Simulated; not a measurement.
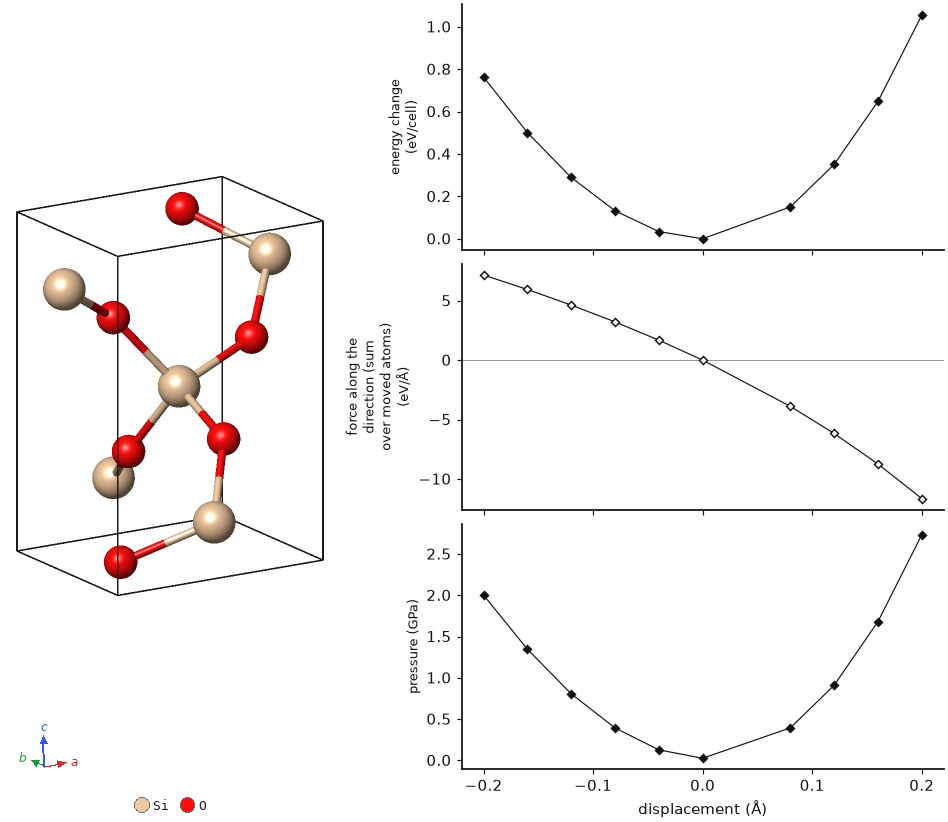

**Figure.** Energy change, force along the direction (sum over moved atoms) and pressure against displacement for SiO₂, space group P3_121 (No. 152). The cell is drawn beside the plot.

The energy rises on both sides of the starting structure, which is therefore the lowest of these points. The energy change is 0.76 eV/cell at displacement −0.20 Å and 1.05 eV/cell at 0.20 Å; the lowest computed point is at displacement 0.00 Å (0.00 eV/cell). The force along the direction (sum over moved atoms) falls from 7.2 eV/Å at displacement −0.20 Å to −11.6 eV/Å at 0.20 Å, and changes sign near 0.00 Å. The pressure goes from 2.002 GPa at displacement −0.20 Å to 2.733 GPa at 0.20 Å, not monotonically, with a low of 0.025 GPa at 0.00 Å. The harmonic force constant k (E = k x²/2 near the start) is 43.9 eV/Å².

How it was computed, with an electronic-structure code: one atom of a crystal moved along a line, all else fixed, by plane-wave density functional theory with PAW datasets, free energies less that of the undisturbed cell, pressure positive in compression; scalar-relativistic. Level: PBEsol, no spin polarisation.

wave cutoff 420 eV; k mesh 6×6×4; occupations Gaussian; smearing width 0.05 eV; k shift (0, 0, 0) (mesh steps); start relaxed; moved atom 1; direction (0, 1, 0) (Cartesian unit vector).

Starting cell:
```xyz
9
Lattice="4.2847 -2.4737 0.0000 4.2847 2.4737 0.0000 0.0001 0.0000 5.4405" Properties=species:S:1:pos:R:3 pbc="T T T"
Si    2.0151   -1.1628    0.9068
Si    4.2848   -0.1465    2.7203
Si    6.5544   -1.1628    4.5338
O     3.6614    0.7932    3.8875
O     5.4289   -1.0930    3.3666
O     3.1406   -1.0930    2.0740
O     1.7675    0.3013    0.2606
O     4.9081    0.7932    1.5531
O     6.8020    0.3013    5.1800
```

Run times: 10 of the runs behind this (PBEsol single point; inputs of 9 atoms) needed 18 to 31 s of wall time each (median 22 s), on 2 threads of Intel Xeon at 2.5 GHz (Skylake/Cascade Lake). Launch command: `dft run input.yaml --threads 2 --pin off --max-ram 5120MiB --backend cpu --events-out ev --progress --plain --runs-dir out`. The hosts were shared with other jobs. The program was a development build.
